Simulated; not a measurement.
MnS

Input

```
crystal:
  lattice:
    - [2.8233573899, 2.8233573899, 0.0]
    - [-2.8233573899, 2.8233573899, 0.0]
    - [0.0, 0.0, 5.6467147797]
  atoms:
    - { symbol: Mn, position: [0.0, 0.0, 0.0], spin: 4.76 }
    - { symbol: Mn, position: [0.5, 0.5, 0.5], spin: 4.76 }
    - { symbol: S, position: [0.5, 0.0, 0.25], spin: 0.12 }
    - { symbol: S, position: [0.0, 0.5, 0.75], spin: 0.12 }
basis:
  ecutwfc: 500
kpoints:
  mp_grid: { grid: [8, 8, 6] }
hamiltonian:
  xc: r2scan
scf:
  occupations: { method: gaussian, width: 0.02 }
output:
  forces: true
  stress: true
  eigenvalues: true
  populations: true
  write_density: true
  write_potential: true
  elf: true
  volumetric_format: npy
magnetization:
  spin_polarized: true
```

Run with:

```sh
dft run input.yaml --threads 1 --pin off --max-ram 2560MiB --backend cpu --events-out ev --progress --plain --runs-dir out
```

Below, planes, directions and counts refer to the conventional cell (a = 5.65 Å, b = 5.65 Å, c = 5.65 Å, α = 90.00°, β = 90.00°, γ = 90.00°).

Space group F-43m; the SCF solution may not be the lowest one; the program warned that another magnetic order may lie lower; spin-polarised.

Theory: DFT r2SCAN, scalar-relativistic, plane waves, PAW.

In a PAW calculation such maps are meaningful between the atoms, not at the nuclei.

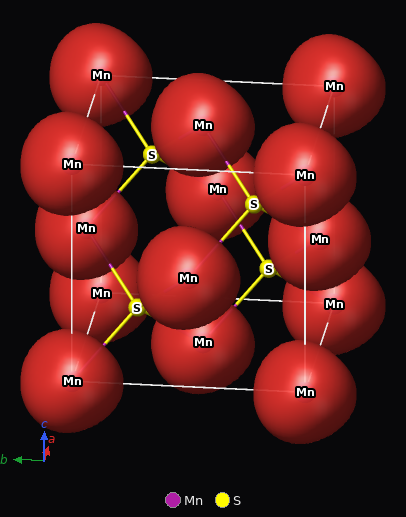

Figure 1. Isosurface of the spin density (up minus down) at +0.06 e/Å³ (red), seen at an oblique angle. Sticks mark near contacts.

**Where is the spin, and how is it ordered?**

The spin density sits on Mn: +4.3 μB (×4) in one cell of 8 atoms, with smaller moments on other sites: S (up to +0.10 μB): parallel moments (a ferromagnetic arrangement) in this solution. The cell of the calculation (4 atoms) carries 10.0 μB of net spin moment.

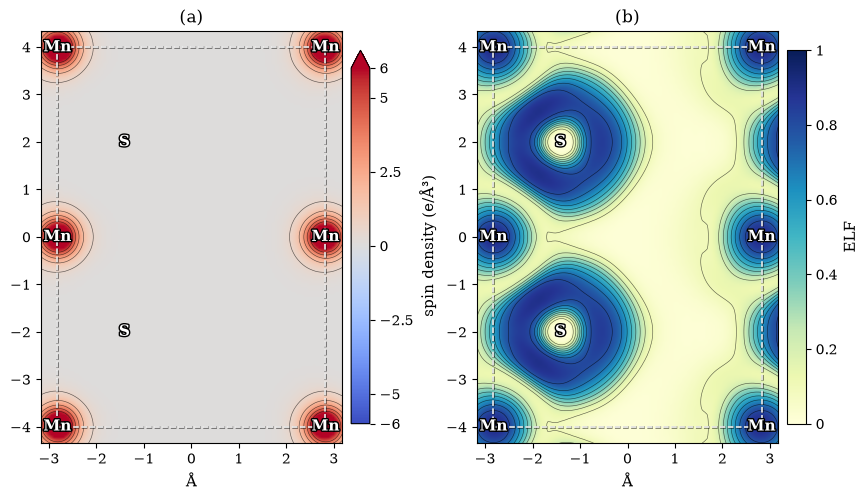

Figure 2. (a) spin density; (b) ELF on the (110) plane of the conventional cell.

**Describe what can be read from this map.**

The section cuts through Mn and S sites.
Mn–S (2.45 Å): the ELF peaks at about 0.90 in the valence shell of S, 0.8 Å from its nucleus, and is about 0.50 at the midpoint.
The features right at Mn lie inside the PAW spheres, where the map follows smoothed inner orbitals and isn't to be read closely.

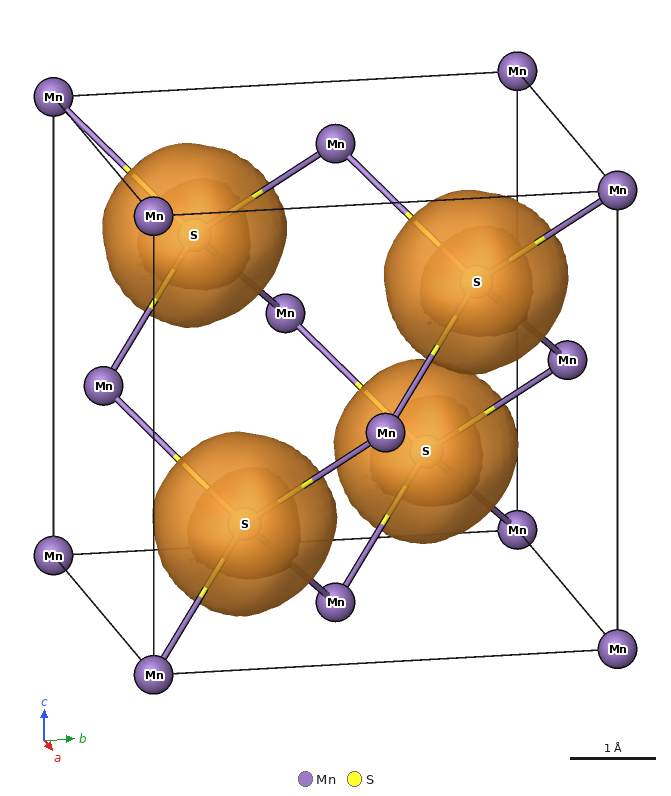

Figure 3. Isosurface of the electron localisation function at 0.8 (orange), seen slightly off an axis. Only the valence region is drawn (cores and ρ < 0.01 e/Å³ removed). Sticks mark near contacts.

**Identify the bonds, lone pairs and shells in this picture.**

At this value the surface marks out four regions wrapped around S (the valence shell of each), counted in one cell of 8 atoms. Any copies at cell faces, edges or corners count once.

Time and hardware: a run of the r2SCAN single point behind this (4 atoms in its input) took 2.4 min of wall time on one thread of Arm Neoverse V1, with a peak memory of 0.69 GiB. The host was shared, and the program was a development build.
